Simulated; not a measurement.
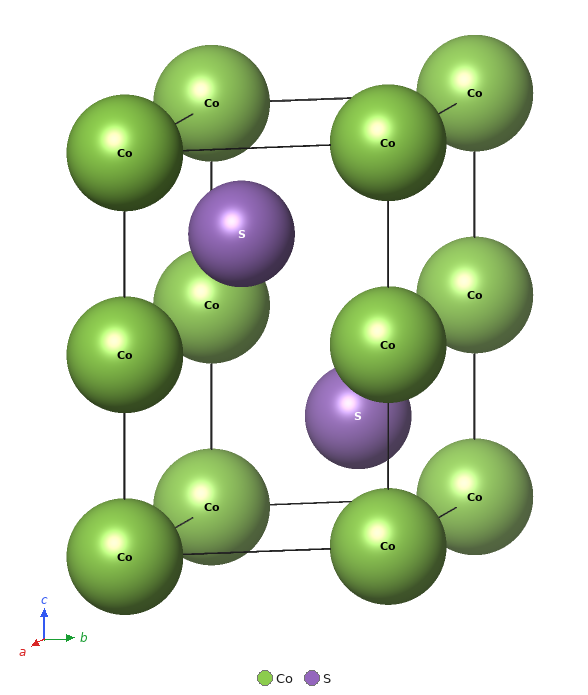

Figure: spheres-only view slightly off an axis. The lines enclose the simulation cell; boundary atoms appear with their images.

```
CELL_PARAMETERS angstrom
3.34713 0.00000 0.00000
-1.67356 2.89870 0.00000
0.00000 0.00000 5.13384
ATOMIC_POSITIONS crystal
Co 0.00000 0.00000 0.00000
Co 0.00000 0.00000 0.50000
S 0.33333 0.66667 0.25000
S 0.66667 0.33333 0.75000
```

Setup: DFT LDA, scalar-relativistic, plane waves, PAW; wavefunction cutoff 420 eV, k-grid 15×15×8, Gaussian smearing of 0.1 eV, no spin polarisation (a spin-restricted run, not always the ground state). The pressure of the cell is -13 GPa.

Q: What are the atomic charges by Bader's partition?

A: Co +0.52 e; S -0.52 e.

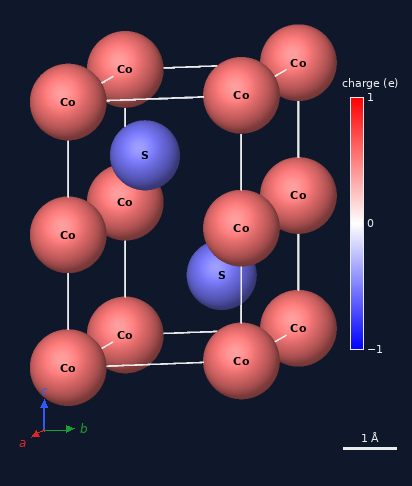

The atoms coloured by those charges.

Provenance: a structure as deposited in the Crystallography Open Database. Earlier steps of the study may have refined or changed the cell and positions. It went into a calculation with the program.

At this level of theory the cell isn't at rest (stretched, at -13 GPa), so its distances can differ from those at equilibrium, the more so the softer the solid.

Timing: the LDA single point behind this (4 atoms in its input) needed 41 s (wall time) on one thread (processor not recorded). The program was a development build.
